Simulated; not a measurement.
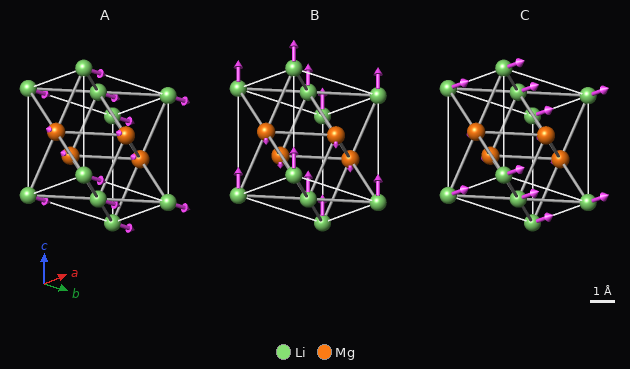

Three optical modes of a crystal of LiMg at the zone centre, in no order. Displacements are drawn as pink arrows; their common scale and sign are arbitrary. Style: ball-and-stick. Shown: the conventional cell (2 times the calculation's cell), from a free direction. Lengths and directions refer to the drawn axes.

Method: DFT LDA, scalar-relativistic, plane waves, PAW. (plane-wave cutoff 420 eV; k-point mesh 14 × 14 × 10; occupations fermi dirac; smearing width 0.15 eV; no spin polarisation)

The frequencies depend somewhat on the k-mesh and the smearing.

### Rank the modes by frequency, softest first.

A (83 cm⁻¹), C (248 cm⁻¹), B (315 cm⁻¹). A, B₂u: The Li sublattice moves against the Mg sublattice, along b; the kinetic energy is shared as Li 78 %, Mg 22 %. C, B₃u: The Li sublattice moves against the Mg sublattice, along a; the kinetic energy is shared as Li 78 %, Mg 22 %. B, B₁u: The Li sublattice moves against the Mg sublattice, along c; the kinetic energy is shared as Li 78 %, Mg 22 %. The crystal is metallic in this run.

Timing: the LDA phonon run behind this needed 22 s of wall time on one thread (processor not recorded). The program was a development build.
